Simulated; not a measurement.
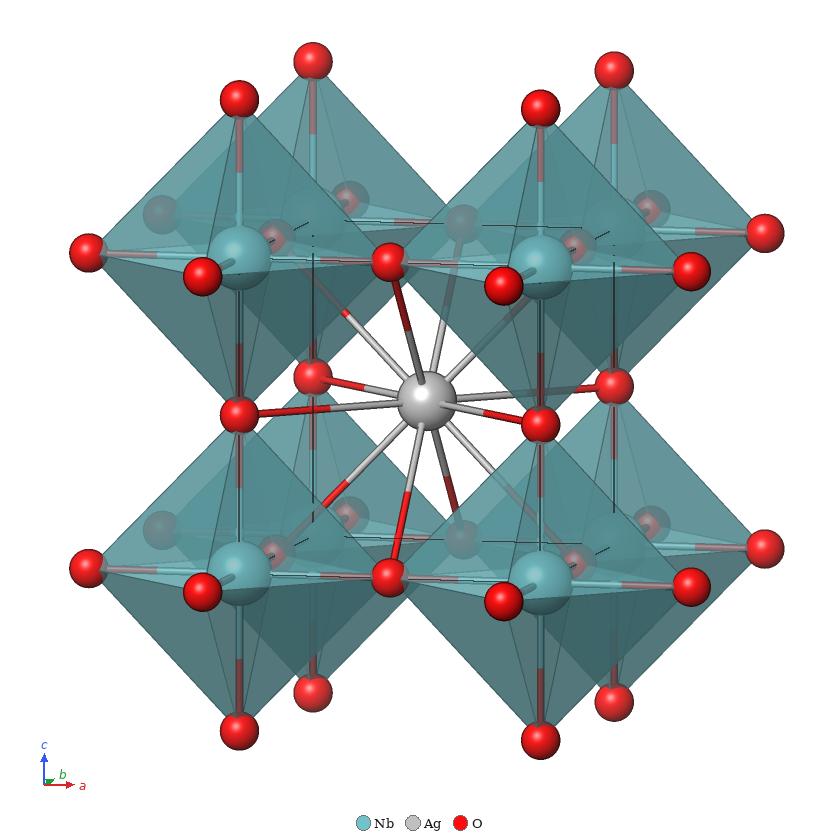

We look at a polyhedral model of the crystal slightly off an axis. One conventional unit cell is framed, with atoms on its boundary repeated. A few atoms beyond the faces are included.

NbAgO$_{3}$, space group P4/mmm (No. 123), a = 3.961 Å, b = 3.961 Å, c = 4.064 Å, α = 90.00°, β = 90.00°, γ = 90.00°. The initial geometry was a structure listed in the Materials Project. The cell was then strained or its atoms displaced on purpose. It was run through an electronic-structure code as a DFT input.

This one geometry was computed with an electronic-structure code (DFT, plane waves, PAW) at three levels of theory: PBE, r2SCAN and HSE06. It was relaxed with r2SCAN and then strained.

Q: Which level gives the highest pressure at this volume, and what does that say about its equilibrium volume?

A: Highest: PBE (-0.2 GPa), which points to the largest equilibrium volume. Lowest, with the smallest volume: HSE06 (-6.6 GPa). Levels within 0.5 GPa of each other can't be told apart.

Q: How does the band gap change with the level of theory?

A: PBE: a gap of 1.40 eV, indirect; r2SCAN: a gap of 1.74 eV, indirect; HSE06: a gap of 2.62 eV, indirect.

Q: Collect the results in a table.

A:
| level | cutoff (eV) | k-mesh of the run's cell | gap (eV) | pressure (GPa) |
| --- | --- | --- | --- | --- |
| PBE | 420 | 6×6×6 | 1.40 | -0.2 |
| r2SCAN | 500 | 6×6×6 | 1.74 | -5.0 |
| HSE06 | 420 | 4×4×4 | 2.62 | -6.6 |

Gaps are taken on the k-mesh or band path of each run.

Wall time of the runs with 5 atoms in the input: PBE single point, 1.7 s; r2SCAN single point, 4.2 s; HSE06 single point, 34 s. They ran on 4 threads of Arm Neoverse V1. Launch command: `dft run input.yaml --threads 4 --pin off --max-ram 4608MiB --backend cpu --events-out ev --progress --plain --runs-dir out`. The times give a sense of scale, and aren't a controlled comparison. The hosts were shared, so the times are rough. The program was a development build.
